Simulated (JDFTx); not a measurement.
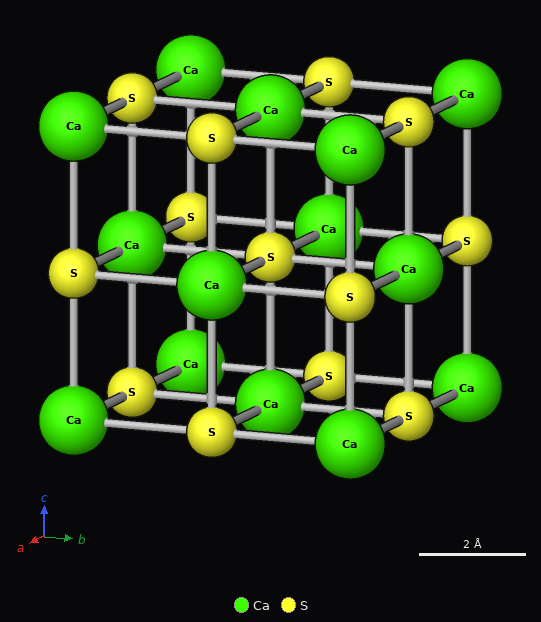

Figure 1. The structure (ball-and-stick view of the cell 4 times as large as that of the calculation, set on its symmetry axes, seen slightly off an axis). An atom can appear more than once, as a periodic image.

# Band-structure run, with input and output: CaS

System: CaS (2 atoms in the cell).
Method: Kohn-Sham DFT of a periodic cell, PBEsol, PseudoDojo-SR-PBEsol-0.4.1-standard, no spin polarisation (JDFTx 1.7.0 (patched build)).

The structure derives from an entry of the Crystallography Open Database.

### Input
```
lattice \
    0.0000000000     2.8430000000     2.8430000000 \
    2.8430000000     0.0000000000     2.8430000000 \
    2.8430000000     2.8430000000     0.0000000000
latt-scale 1.889726124626 1.889726124626 1.889726124626
coords-type Lattice
ion Ca     0.0000000000     0.0000000000     0.0000000000 1
ion S      0.5000000000     0.5000000000     0.5000000000 1

ion-species pseudo/Ca.upf
ion-species pseudo/S.upf
elec-cutoff 34 272
elec-ex-corr gga-PBEsol
elec-smearing Fermi 0.0018374661
elec-n-bands 14
electronic-minimize nIterations 30 energyDiffThreshold 1e-06
davidson-band-ratio 1.3
forces-output-coords Cartesian
include path.kpoints
symmetries none
fix-electron-density run.$VAR

dump-name bands.$VAR
dump End Ecomponents EigStats BandEigs Kpoints Forces
```

### File path.kpoints
```
kpoint +0.0000000000 +0.0000000000 +0.0000000000 0.020000000000
kpoint +0.0714285714 +0.0000000000 +0.0714285714 0.020000000000
kpoint +0.1428571429 +0.0000000000 +0.1428571429 0.020000000000
kpoint +0.2142857143 +0.0000000000 +0.2142857143 0.020000000000
kpoint +0.2857142857 +0.0000000000 +0.2857142857 0.020000000000
kpoint +0.3571428571 +0.0000000000 +0.3571428571 0.020000000000
kpoint +0.4285714286 +0.0000000000 +0.4285714286 0.020000000000
kpoint +0.5000000000 +0.0000000000 +0.5000000000 0.020000000000
kpoint +0.5000000000 +0.0833333333 +0.5833333333 0.020000000000
kpoint +0.5000000000 +0.1666666667 +0.6666666667 0.020000000000
kpoint +0.5000000000 +0.2500000000 +0.7500000000 0.020000000000
kpoint +0.4375000000 +0.3125000000 +0.7500000000 0.020000000000
kpoint +0.3750000000 +0.3750000000 +0.7500000000 0.020000000000
kpoint +0.3281250000 +0.3281250000 +0.6562500000 0.020000000000
kpoint +0.2812500000 +0.2812500000 +0.5625000000 0.020000000000
kpoint +0.2343750000 +0.2343750000 +0.4687500000 0.020000000000
kpoint +0.1875000000 +0.1875000000 +0.3750000000 0.020000000000
kpoint +0.1406250000 +0.1406250000 +0.2812500000 0.020000000000
kpoint +0.0937500000 +0.0937500000 +0.1875000000 0.020000000000
kpoint +0.0468750000 +0.0468750000 +0.0937500000 0.020000000000
kpoint +0.0000000000 +0.0000000000 +0.0000000000 0.020000000000
kpoint +0.0833333333 +0.0833333333 +0.0833333333 0.020000000000
kpoint +0.1666666667 +0.1666666667 +0.1666666667 0.020000000000
kpoint +0.2500000000 +0.2500000000 +0.2500000000 0.020000000000
kpoint +0.3333333333 +0.3333333333 +0.3333333333 0.020000000000
kpoint +0.4166666667 +0.4166666667 +0.4166666667 0.020000000000
kpoint +0.5000000000 +0.5000000000 +0.5000000000 0.020000000000
kpoint +0.5250000000 +0.4500000000 +0.5250000000 0.020000000000
kpoint +0.5500000000 +0.4000000000 +0.5500000000 0.020000000000
kpoint +0.5750000000 +0.3500000000 +0.5750000000 0.020000000000
kpoint +0.6000000000 +0.3000000000 +0.6000000000 0.020000000000
kpoint +0.6250000000 +0.2500000000 +0.6250000000 0.020000000000
kpoint +0.5625000000 +0.2500000000 +0.6875000000 0.020000000000
kpoint +0.5000000000 +0.2500000000 +0.7500000000 0.020000000000
kpoint +0.5000000000 +0.2916666667 +0.7083333333 0.020000000000
kpoint +0.5000000000 +0.3333333333 +0.6666666667 0.020000000000
kpoint +0.5000000000 +0.3750000000 +0.6250000000 0.020000000000
kpoint +0.5000000000 +0.4166666667 +0.5833333333 0.020000000000
kpoint +0.5000000000 +0.4583333333 +0.5416666667 0.020000000000
kpoint +0.5000000000 +0.5000000000 +0.5000000000 0.020000000000
kpoint +0.4791666667 +0.4791666667 +0.5416666667 0.020000000000
kpoint +0.4583333333 +0.4583333333 +0.5833333333 0.020000000000
kpoint +0.4375000000 +0.4375000000 +0.6250000000 0.020000000000
kpoint +0.4166666667 +0.4166666667 +0.6666666667 0.020000000000
kpoint +0.3958333333 +0.3958333333 +0.7083333333 0.020000000000
kpoint +0.3750000000 +0.3750000000 +0.7500000000 0.020000000000
kpoint +0.6250000000 +0.2500000000 +0.6250000000 0.020000000000
kpoint +0.5833333333 +0.1666666667 +0.5833333333 0.020000000000
kpoint +0.5416666667 +0.0833333333 +0.5416666667 0.020000000000
kpoint +0.5000000000 +0.0000000000 +0.5000000000 0.020000000000
```

Run on 1 thread of Arm Neoverse V1, 24 GiB of memory available, shared host.

Launched with:
```bash
jdftx -c 1 -i bands.in -o bands.out
```

### Output
```
*************** JDFTx 1.7.0 (patched build) ***************

Input parsed successfully to the following command list (including defaults):
[... the input with its defaults ...]

---------- Initializing the Grid ----------
R =
[            0      5.37249      5.37249  ]
[      5.37249            0      5.37249  ]
[      5.37249      5.37249            0  ]
unit cell volume = 310.14
G =
[  -0.584755   0.584755   0.584755  ]
[   0.584755  -0.584755   0.584755  ]
[   0.584755   0.584755  -0.584755  ]
Minimum fftbox size, Smin = [  60  60  60  ]
Chosen fftbox size, S = [  60  60  60  ]

---------- Initializing tighter grid for wavefunction operations ----------
R =
[            0      5.37249      5.37249  ]
[      5.37249            0      5.37249  ]
[      5.37249      5.37249            0  ]
unit cell volume = 310.14
G =
[  -0.584755   0.584755   0.584755  ]
[   0.584755  -0.584755   0.584755  ]
[   0.584755   0.584755  -0.584755  ]
Minimum fftbox size, Smin = [  40  40  40  ]
Chosen fftbox size, S = [  40  40  40  ]

---------- Exchange Correlation functional ----------
Initalized PBEsol GGA exchange.
Initalized PBEsol GGA correlation.

---------- Setting up pseudopotentials ----------
Width of ionic core gaussian charges (only for fluid interactions / plotting) set to 0

Reading pseudopotential file 'pseudo/Ca.upf':
  'Ca' pseudopotential, 'PBESOL' functional
  Generated using ONCVPSP code by D. R. Hamann
  10 valence electrons, 3 orbitals, 6 projectors, 1001 radial grid points, with lMax = 2
    3S    l: 0   occupation:  2.0   eigenvalue: -1.725673
    3P    l: 1   occupation:  6.0   eigenvalue: -1.027123
    4S    l: 0   occupation:  2.0   eigenvalue: -0.138355
  Core radius for overlap checks: 1.78 bohrs.

Reading pseudopotential file 'pseudo/S.upf':
  'S' pseudopotential, 'PBESOL' functional
  Generated using ONCVPSP code by D. R. Hamann
  6 valence electrons, 2 orbitals, 6 projectors, 1001 radial grid points, with lMax = 2
    3S    l: 0   occupation:  2.0   eigenvalue: -0.631879
    3P    l: 1   occupation:  4.0   eigenvalue: -0.256451
  Core radius for overlap checks: 1.58 bohrs.

Initialized 2 species with 2 total atoms.

Folded 50 k-points by 1x1x1 to 50 k-points.

---------- Setting up k-points, bands, fillings ----------
No reducable k-points.
Computing the number of bands and number of electrons
Calculating initial fillings.
nElectrons:  16.000000   nBands: 14   nStates: 50

----- Setting up reduced wavefunction bases (one per k-point) -----
average nbasis = 2932.680 , ideal nbasis = 2936.767

---------- Setting up ewald sum ----------
Optimum gaussian width for ewald sums = 2.440093 bohr.
Real space sum over 1331 unit cells with max indices [  5  5  5  ]
Reciprocal space sum over 2197 terms with max indices [  6  6  6  ]

---------- Allocating electronic variables ----------
Reading n from file 'run.n' ... done
Initializing wave functions:  linear combination of atomic orbitals
Note: number of bands (14) exceeds available atomic orbitals (9)

----------- Band structure minimization -------------
Minimization will be done independently for each quantum number.

---- Minimization of quantum number:     0  [ +0.0000000 +0.0000000 +0.0000000 ]  0.040000000 ----
BandDavidson: Iter:   0  Eband: +0.086684484839067
BandDavidson: Iter:   1  Eband: +0.033226560296585  dEband: -5.345792e-02
BandDavidson: Iter:   2  Eband: +0.015996574847511  dEband: -1.722999e-02
BandDavidson: Iter:   3  Eband: +0.006942854048323  dEband: -9.053721e-03
[... 998 lines of inner loops ...]
BandDavidson: Iter:  17  Eband: +0.005967642730228  dEband: -1.183623e-06
BandDavidson: Iter:  18  Eband: +0.005967029952281  dEband: -6.127779e-07
BandDavidson: Converged (dEband<1.000000e-06)
	FillingsUpdate:  mu: +0.262738175  nElectrons: 16.000000

Dumping 'bands.eigStats' ...
	eMin: -1.212818 at state 0 ( [ +0.000000 +0.000000 +0.000000 ] spin 0 )
	HOMO: +0.220714 at state 20 ( [ +0.000000 +0.000000 +0.000000 ] spin 0 )
	mu  : +0.262738
	LUMO: +0.302682 at state 49 ( [ +0.500000 +0.000000 +0.500000 ] spin 0 )
	eMax: +0.562445 at state 34 ( [ +0.500000 +0.291667 -0.291667 ] spin 0 )
	HOMO-LUMO gap: +0.081968
	Optical gap  : +0.112249 at state 49 ( [ +0.500000 +0.000000 +0.500000 ] spin 0 )
Done!
```

### Key numbers

```tsv
quantity	value
outcome	converged
space group (tolerance 0.01 Å)	Fm-3m (225)
electrons treated	16
gap on the band path	2.23 eV
wall time	39 s
peak memory	0.1 GiB
```
